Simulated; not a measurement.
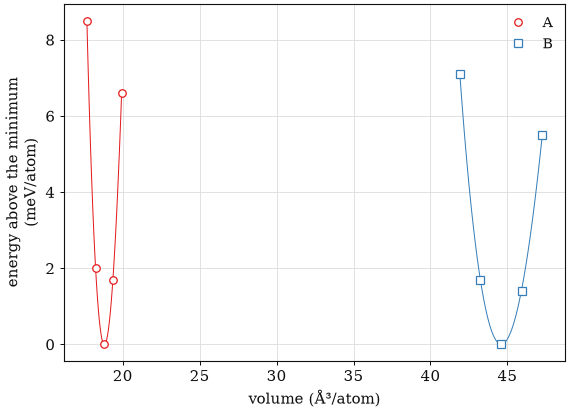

The figure compares two calculations of the energy above the minimum against volume, each curve from its own zero. The first is for KF, space group Fm-3m (No. 225).

The cell holds 2 atoms.

Calculation: third-order Birch-Murnaghan fit to density functional energies at scaled volumes of the given relaxed cell, shape and atoms relaxed at each volume (as far as symmetry leaves them free); energies count from the fitted minimum; plane waves with PAW datasets, Γ-centred k mesh. Level: r2SCAN, no spin polarisation.

- wave cutoff: 500 eV
- k mesh: 8×8×8
- occupations: Gaussian
- smearing width: 0.02 eV

In the second, F is replaced by I on all its sites, which gives KI in the same structure. The second calculation uses k mesh 6×6×6.

Q: Which of A and B is the second calculation, and what did the change do?

A: B. The equilibrium volume rises from 18.80 to 44.60 Å³/atom (+137 %) and the bulk modulus falls from 35.3 to 12.4 GPa (−65 %).

V0 and the bulk modulus come from third-order Birch–Murnaghan fits.

Wall times with 2 atoms in the input, where recorded: r2SCAN single point (8 runs), 1.9 to 6.2 s each; r2SCAN cell relaxation (2 runs), 5.8 to 18 s each. They ran on one thread of Arm Neoverse V1 or Arm Neoverse V2. This isn't a like-for-like benchmark. The hosts were shared, so the times are rough. The program was a development build.
